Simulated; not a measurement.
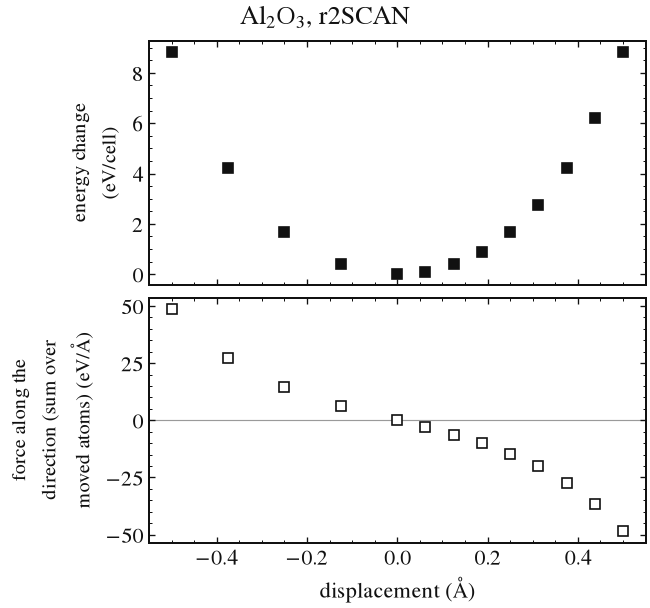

The picture above shows the energy change and force along the direction (sum over moved atoms) against displacement for Al₂O₃, space group R-3c (No. 167).

Structure:
```xyz
10
Lattice="2.3796 1.3738 4.3316 -2.3796 1.3738 4.3316 0.0000 -2.7477 4.3316" Properties=species:S:1:pos:R:3 pbc="T T T"
Al    0.0000    0.0000   11.0706
Al    0.0000    0.0000    8.4218
Al    0.0000    0.0000    1.9243
Al    0.0000    0.0000    4.5731
O    -0.9214   -1.3738    5.4145
O     1.6505   -0.1111    5.4145
O    -0.7291    1.4849    5.4145
O     0.9214    1.3738    7.5804
O    -1.6505    0.1111    7.5804
O     0.7291   -1.4849    7.5804
```

How it was computed, with an electronic-structure code: all atoms of one element of a crystal moved along a line, all else fixed, by plane-wave density functional theory with PAW datasets, free energies less that of the undisturbed cell; scalar-relativistic. Level: r2SCAN, no spin polarisation.

wave cutoff 500 eV; k mesh 6×6×6; occupations Gaussian; smearing width 0.05 eV; k shift (0, 0, 0) (mesh steps); start relaxed; moved element O; direction (0.4965, −0.7402, 0.4534) (Cartesian unit vector).

The points at displacement −0.375, −0.125, 0.25 and 0.5 follow from computed ones by symmetry.

Is the starting structure at a minimum along this coordinate?

Yes: the energy rises on both sides of the starting structure, which is therefore a minimum along this path.

Read off the course of the force along the direction (sum over moved atoms).

It falls from 48.6 eV/Å at displacement −0.5000 Å to −48.6 eV/Å at 0.5000 Å, and changes sign near 0.00 Å.

What does the calculation give for the harmonic force constant k (E = k x²/2 near the start)?

48.5 eV/Å².

Run times: 9 of the runs behind this (r2SCAN single point; inputs of 10 atoms) needed 3.2 to 15 s of wall time each (median 13 s), on 2 threads of AMD EPYC 9R45 (Zen 5). Launch command: `dft run input.yaml --threads 2 --pin off --max-ram 5120MiB --backend cpu --events-out ev --progress --plain --runs-dir out`. The hosts were shared with other jobs. The program was a development build.
